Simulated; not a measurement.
# Geometry relaxation of In15P16 (part 3 of 3)

The same run, continued: In15P16 (defect cell, 31 atoms in the cell); DFT PBE, scalar-relativistic, plane waves, PAW, spin-polarised; cutoff 420 eV, 2×2×2 k-mesh, Gaussian smearing of 0.02 eV, collinear spins. The structure derives from a Materials Project entry. It belongs to a series of runs on one base structure; here: In vacancy (site a), charge +0, atoms relaxed at the host's cell, started again with a moment of 3 μB.

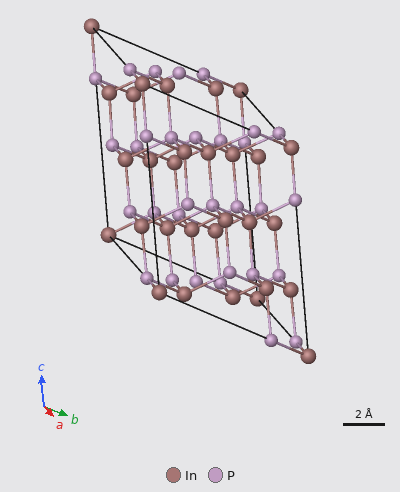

*The geometry at step 2 of the log (ball-and-stick view of the cell of the calculation, seen slightly off an axis).*

### Trajectory as extended XYZ (Å, eV, eV/Å), 3 frames, from step=1 to step=3
```
31
Lattice="-5.9598 5.9598 5.9598 5.9598 -5.9598 5.9598 5.9598 5.9598 -5.9598" Properties=species:S:1:pos:R:3:forces:R:3 step=1 energy=-96061.83493
In    5.9456    3.0129    2.9469    0.0473  -0.0414   0.0414
In    0.0000    5.9598    0.0000    0.0000   0.0000   0.0000
In   -2.9469    2.9469    5.9456   -0.0414   0.0414   0.0473
In   -0.0142    2.9469    3.0129    0.0473   0.0414  -0.0414
In    3.0129    5.9456    2.9469   -0.0414   0.0473   0.0414
In    2.9469    2.9469    5.9740    0.0414   0.0414  -0.0473
In    0.0000    0.0000    0.0000    0.0000   0.0000   0.0000
In   -3.0129    5.9740    2.9469    0.0414  -0.0473   0.0414
In    5.9740    3.0129   -2.9469   -0.0473  -0.0414  -0.0414
In    5.9598    0.0000    0.0000    0.0000   0.0000   0.0000
In    2.9469   -2.9469    5.9456    0.0414  -0.0414   0.0473
In    5.9740   -3.0129    2.9469   -0.0473   0.0414   0.0414
In    3.0129    5.9740   -2.9469   -0.0414  -0.0473  -0.0414
In    3.0129    3.0129    0.0142   -0.0414  -0.0414  -0.0473
In    2.9469   -0.0142    3.0129    0.0414   0.0473  -0.0414
P     1.4305   -1.4305    4.5293    0.0018  -0.0018  -0.0018
P     7.4561    1.4948    1.4963    0.0235  -0.0108   0.0235
P     1.4948    4.4635   -1.4963   -0.0108  -0.0235  -0.0235
P    -1.4305    1.4305    4.5293   -0.0018   0.0018  -0.0018
P     1.4963    1.4963    1.4948    0.0235   0.0235  -0.0108
P     4.5293    4.5293    1.4305   -0.0018  -0.0018   0.0018
P     4.4650    1.4963    4.4635    0.0108   0.0235  -0.0235
P    -4.4635    4.4635    4.4650    0.0235  -0.0235   0.0108
P    -1.4948    4.4635    1.4963    0.0108  -0.0235   0.0235
P     1.4948    7.4561    1.4963   -0.0108   0.0235   0.0235
P     1.4963    4.4650    4.4635    0.0235   0.0108  -0.0235
P     4.4635   -4.4635    4.4650   -0.0235   0.0235   0.0108
P     1.4305    1.4305    7.3903    0.0018   0.0018   0.0018
P     4.4635    4.4635   -4.4650   -0.0235  -0.0235  -0.0108
P     4.4635    1.4948   -1.4963   -0.0235  -0.0108  -0.0235
P     4.4635   -1.4948    1.4963   -0.0235   0.0108   0.0235
31
Lattice="-5.9598 5.9598 5.9598 5.9598 -5.9598 5.9598 5.9598 5.9598 -5.9598" Properties=species:S:1:pos:R:3:forces:R:3 step=2 energy=-96061.84171
In    5.9663    3.0062    2.9535   -0.0043   0.0181  -0.0181
In    0.0000    5.9598    0.0000    0.0000   0.0000   0.0000
In   -2.9535    2.9535    5.9663    0.0181  -0.0181  -0.0043
In    0.0065    2.9535    3.0062   -0.0043  -0.0181   0.0181
In    3.0062    5.9663    2.9535    0.0181  -0.0043  -0.0181
In    2.9535    2.9535    5.9533   -0.0181  -0.0181   0.0043
In    0.0000    0.0000    0.0000    0.0000   0.0000   0.0000
In   -3.0062    5.9533    2.9535   -0.0181   0.0043  -0.0181
In    5.9533    3.0062   -2.9535    0.0043   0.0181   0.0181
In    5.9598    0.0000    0.0000    0.0000   0.0000   0.0000
In    2.9535   -2.9535    5.9663   -0.0181   0.0181  -0.0043
In    5.9533   -3.0062    2.9535    0.0043  -0.0181  -0.0181
In    3.0062    5.9533   -2.9535    0.0181   0.0043   0.0181
In    3.0062    3.0062   -0.0065    0.0181   0.0181   0.0043
In    2.9535    0.0065    3.0062   -0.0181  -0.0043   0.0181
P     1.4464   -1.4464    4.5134    0.0053  -0.0053  -0.0053
P     7.4628    1.4816    1.5030   -0.0215   0.0279  -0.0215
P     1.4816    4.4568   -1.5030    0.0279   0.0215   0.0215
P    -1.4464    1.4464    4.5134   -0.0053   0.0053  -0.0053
P     1.5030    1.5030    1.4816   -0.0215  -0.0215   0.0279
P     4.5134    4.5134    1.4464   -0.0053  -0.0053   0.0053
P     4.4782    1.5030    4.4568   -0.0279  -0.0215   0.0215
P    -4.4568    4.4568    4.4782   -0.0215   0.0215  -0.0279
P    -1.4816    4.4568    1.5030   -0.0279   0.0215  -0.0215
P     1.4816    7.4628    1.5030    0.0279  -0.0215  -0.0215
P     1.5030    4.4782    4.4568   -0.0215  -0.0279   0.0215
P     4.4568   -4.4568    4.4782    0.0215  -0.0215  -0.0279
P     1.4464    1.4464    7.4061    0.0053   0.0053   0.0053
P     4.4568    4.4568   -4.4782    0.0215   0.0215   0.0279
P     4.4568    1.4816   -1.5030    0.0215   0.0279   0.0215
P     4.4568   -1.4816    1.5030    0.0215  -0.0279  -0.0215
31
Lattice="-5.9598 5.9598 5.9598 5.9598 -5.9598 5.9598 5.9598 5.9598 -5.9598" Properties=species:S:1:pos:R:3:forces:R:3 step=3 energy=-96061.84376
In    5.9598    3.0064    2.9534   -0.0010   0.0033  -0.0033
In    0.0000    5.9598    0.0000    0.0000   0.0000   0.0000
In   -2.9534    2.9534    5.9598    0.0033  -0.0033  -0.0010
In    0.0000    2.9534    3.0064   -0.0010  -0.0033   0.0033
In    3.0064    5.9598    2.9534    0.0033  -0.0010  -0.0033
In    2.9534    2.9534    5.9598   -0.0033  -0.0033   0.0010
In    0.0000    0.0000    0.0000    0.0000   0.0000   0.0000
In   -3.0064    5.9598    2.9534   -0.0033   0.0010  -0.0033
In    5.9598    3.0064   -2.9534    0.0010   0.0033   0.0033
In    5.9598    0.0000    0.0000    0.0000   0.0000   0.0000
In    2.9534   -2.9534    5.9598   -0.0033   0.0033  -0.0010
In    5.9598   -3.0064    2.9534    0.0010  -0.0033  -0.0033
In    3.0064    5.9598   -2.9534    0.0033   0.0010   0.0033
In    3.0064    3.0064    0.0000    0.0033   0.0033   0.0010
In    2.9534    0.0000    3.0064   -0.0033  -0.0010   0.0033
P     1.4450   -1.4450    4.5148    0.0035  -0.0035  -0.0035
P     7.4593    1.4877    1.4995   -0.0010  -0.0020  -0.0010
P     1.4877    4.4602   -1.4995   -0.0020   0.0010   0.0010
P    -1.4450    1.4450    4.5148   -0.0035   0.0035  -0.0035
P     1.4995    1.4995    1.4877   -0.0010  -0.0010  -0.0020
P     4.5148    4.5148    1.4450   -0.0035  -0.0035   0.0035
P     4.4720    1.4995    4.4602    0.0020  -0.0010   0.0010
P    -4.4602    4.4602    4.4720   -0.0010   0.0010   0.0020
P    -1.4877    4.4602    1.4995    0.0020   0.0010  -0.0010
P     1.4877    7.4593    1.4995   -0.0020  -0.0010  -0.0010
P     1.4995    4.4720    4.4602   -0.0010   0.0020   0.0010
P     4.4602   -4.4602    4.4720    0.0010  -0.0010   0.0020
P     1.4450    1.4450    7.4047    0.0035   0.0035   0.0035
P     4.4602    4.4602   -4.4720    0.0010   0.0010  -0.0020
P     4.4602    1.4877   -1.4995    0.0010  -0.0020   0.0010
P     4.4602   -1.4877    1.4995    0.0010   0.0020  -0.0010
```

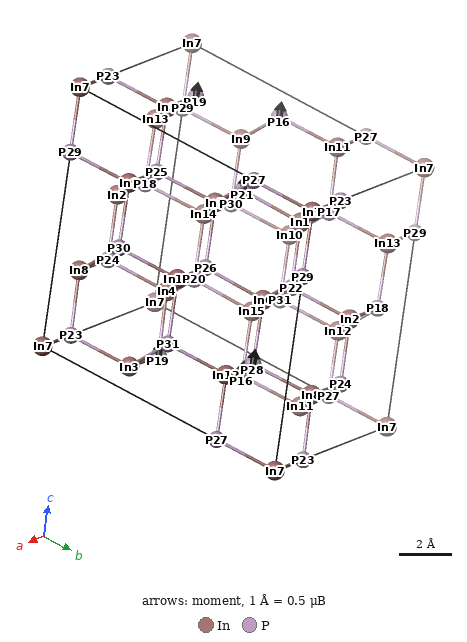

*Magnetic moments of the sites as black arrows (ball-and-stick view of the cell of the calculation, seen slightly off an axis; atoms are numbered from 1 in the order of the input); small moments hardly show. The run is collinear, so the axis drawn is arbitrary.*

Site moments: P16, P19, P21, P28 (0.32 μB). They are counted near the atoms and needn't add up to the moment of the cell.

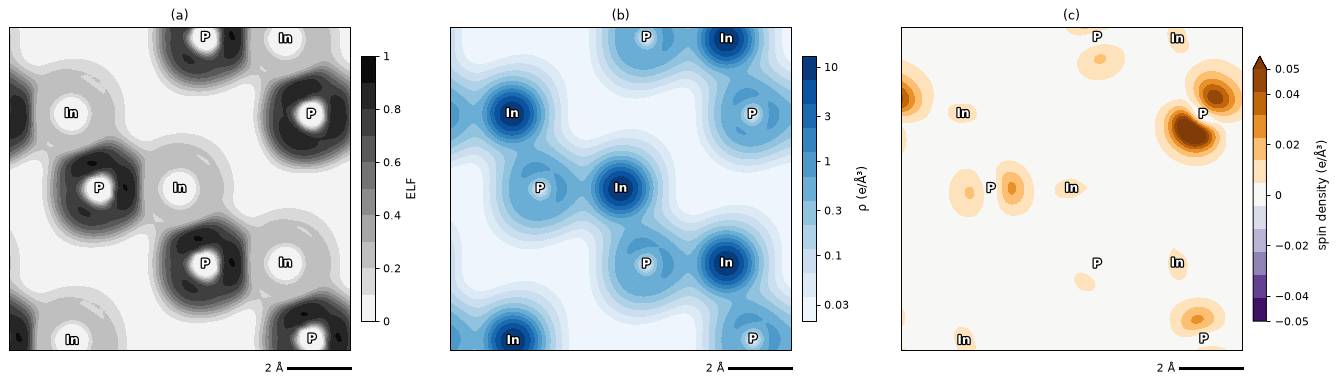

*(a) electron localisation function; (b) valence charge density (pseudo); (c) spin density on the (100) plane of the calculation cell.*

The section cuts through In and P sites. In–P (2.60 Å): ρ is about 0.41 e/Å³ halfway; the ELF is about 0.55 at the midpoint. Away from the nuclei the density in this plane falls to 0.01 e/Å³ at its lowest. The cell of the calculation (31 atoms) carries 3.0 μB net. The plotted fields are those of the smooth pseudo-waves, so they aren't physical inside the PAW spheres.

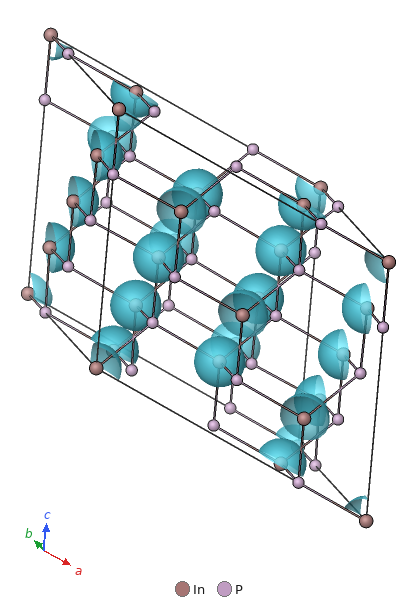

*Isosurface of the valence pseudo-density at 1 e/Å³ (cyan), seen slightly off an axis. Sticks mark near contacts. The outline is the calculation cell.*

At this value the density breaks into separate islands; it holds about 45 % of the electrons treated as valence (semicore included). It is pinched off along the In–P (2.58 Å) contacts. On the grid the lowest density along these lines, outside the cores, is 0.42 e/Å³ (In–P, 2.58 Å).

The run was set up as follows.

### The input
```yaml
crystal:
  lattice:
    - [-5.9597880289, 5.9597880289, 5.9597880289]
    - [5.9597880289, -5.9597880289, 5.9597880289]
    - [5.9597880289, 5.9597880289, -5.9597880289]
  atoms:
    - { symbol: In, position: [0.5, 0.7460435631, 0.7515781038] }
    - { symbol: In, position: [0.5, 0.0, 0.5] }
    - { symbol: In, position: [0.7460435631, 0.2515781038, 0.0] }
    - { symbol: In, position: [0.5, 0.2515781038, 0.2460435631] }
    - { symbol: In, position: [0.7460435631, 0.5, 0.7515781038] }
    - { symbol: In, position: [0.7484218962, 0.7484218962, 0.4944654593] }
    - { symbol: In, position: [0.0, 0.0, 0.0] }
    - { symbol: In, position: [0.7484218962, -0.0055345407, 0.2484218962] }
    - { symbol: In, position: [0.0055345407, 0.2539564369, 0.7539564369] }
    - { symbol: In, position: [0.0, 0.5, 0.5] }
    - { symbol: In, position: [0.2515781038, 0.7460435631, 0.0] }
    - { symbol: In, position: [-0.0055345407, 0.7484218962, 0.2484218962] }
    - { symbol: In, position: [0.2539564369, 0.0055345407, 0.7539564369] }
    - { symbol: In, position: [0.2539564369, 0.2539564369, 0.5055345407] }
    - { symbol: In, position: [0.2515781038, 0.5, 0.2460435631] }
    - { symbol: P, position: [0.2599693459, 0.5, 0.0], spin: 0.75 }
    - { symbol: P, position: [0.2509367629, 0.7510602404, 0.7509367629] }
    - { symbol: P, position: [0.2489397596, -0.0001234774, 0.4998765226] }
    - { symbol: P, position: [0.5, 0.2599693459, 0.0], spin: 0.75 }
    - { symbol: P, position: [0.2509367629, 0.2509367629, 0.2510602404] }
    - { symbol: P, position: [0.5, 0.5, 0.7599693459], spin: 0.75 }
    - { symbol: P, position: [0.5, 0.7490632371, 0.5001234774] }
    - { symbol: P, position: [0.7490632371, 0.0001234774, 0.0] }
    - { symbol: P, position: [0.5, 0.0001234774, 0.2490632371] }
    - { symbol: P, position: [0.7510602404, 0.2509367629, 0.7509367629] }
    - { symbol: P, position: [0.7490632371, 0.5, 0.5001234774] }
    - { symbol: P, position: [0.0001234774, 0.7490632371, 0.0] }
    - { symbol: P, position: [0.7400306541, 0.7400306541, 0.2400306541], spin: 0.75 }
    - { symbol: P, position: [-0.0001234774, -0.0001234774, 0.7489397596] }
    - { symbol: P, position: [-0.0001234774, 0.2489397596, 0.4998765226] }
    - { symbol: P, position: [0.0001234774, 0.5, 0.2490632371] }
  host:
    lattice:
      - [0.0, 2.9798940145, 2.9798940145]
      - [2.9798940145, 0.0, 2.9798940145]
      - [2.9798940145, 2.9798940145, 0.0]
    atoms:
      - { symbol: In, position: [0.0, 0.0, 0.0] }
      - { symbol: P, position: [0.25, 0.25, 0.25] }
basis:
  ecutwfc: 420
  xc_grid: 2
kpoints:
  mp_grid: { grid: [2, 2, 2], shift: [0.5, 0.5, 0.5] }
hamiltonian:
  xc: pbe
scf:
  occupations: { method: gaussian, width: 0.02 }
output:
  forces: true
  stress: false
  eigenvalues: true
  populations: true
  charged_corrections:
    defect_position: [0.5, 0.5, 0.0]
    epsilon: [[15.0794, 0.0, 0.0], [0.0, 15.0794, 0.0], [0.0, 0.0, 15.0794]]
  write_density: true
  write_potential: true
  elf: true
  volumetric_format: npy
magnetization:
  spin_polarized: true
relax:
  adjacent_minimum: "off"
  f_tol: 0.025
  max_steps: 45
```

Command:
```bash
dft run input.yaml --threads 4 --pin off --max-ram 6144MiB --backend cpu --events-out ev --progress --plain --runs-dir out
```

### Summary

| quantity | value |
| --- | --- |
| outcome | converged |
| electrons treated | 275 |
| free energy | −96061.8438 eV |
| Fermi energy | 5.629 eV |
| gap on the k-point mesh | 0.13 eV |
| net moment of the cell | 3.00 μB |
| integrated absolute moment | 3.11 μB |
| final volume | 846.74 Å³ |
| largest force (length of the vector) at the end | 0.006 eV/Å |
| hardware | 4 threads of Arm Neoverse V1, 24 GiB of memory available, shared host |
| wall time | 2.4 min (CPU time 9.5 min) |
| peak memory | 2.8 GiB |
